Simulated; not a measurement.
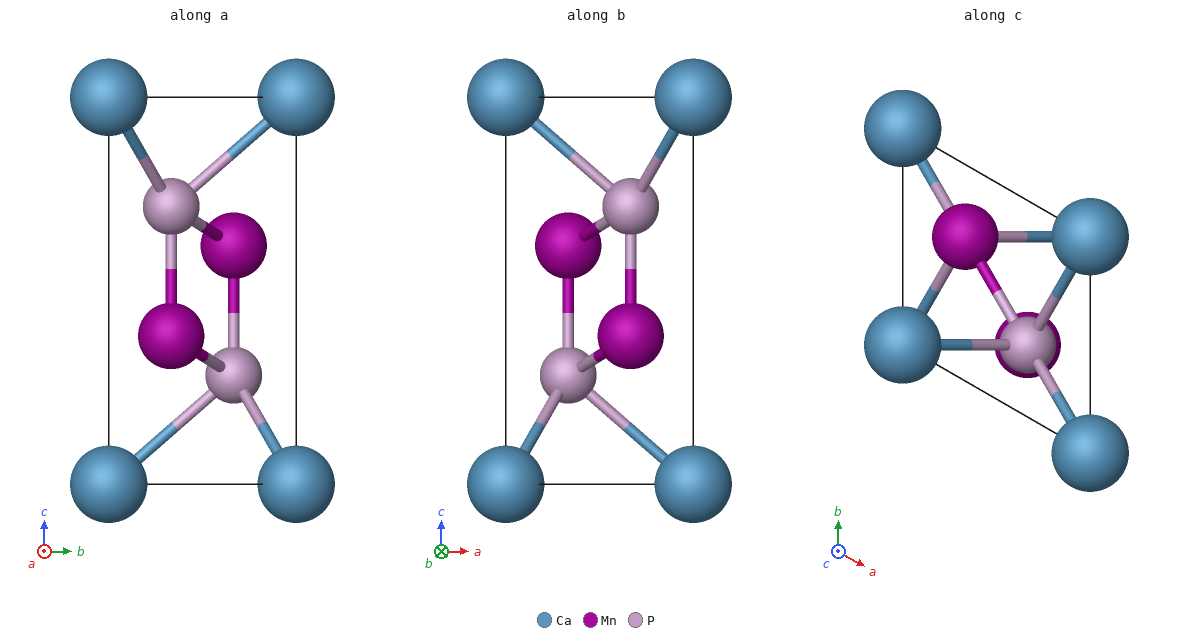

Drawn in the ball-and-stick manner and seen along the a axis, along the b axis and along the c axis. The conventional unit cell is drawn as a box.

Unit-cell dimensions: a = 3.79 Å, b = 3.79 Å, c = 6.78 Å, α = 90.00°, β = 90.00°, γ = 120.00°.

Bonding distances used: Ca–P up to 3.66 Å, Mn–P up to 2.86 Å (cut-off distances).

The composition is CaMn₂P₂.

### Space group?

P-3m1 (No. 164), with Ca on 1a, Mn on 2d and P on 2d.

### Which known structure type is this?

CaAl₂Si₂ type.

### Is the bonded network molecular, chain-like, layered or three-dimensional?

With all bonds counted the structure is a three-dimensional framework. Leaving out the bonds to Ca, what remains is MnP layers parallel to (001).

The structure comes from a structure listed in the Materials Project. Earlier steps of the study may have refined or changed the cell and positions. It was set up as input for a calculation with the program.

Time and hardware: the PBEsol single point behind this (5 atoms in its input) was stopped at its time limit after 45 s of wall time on one thread (processor not recorded). The program was a development build.
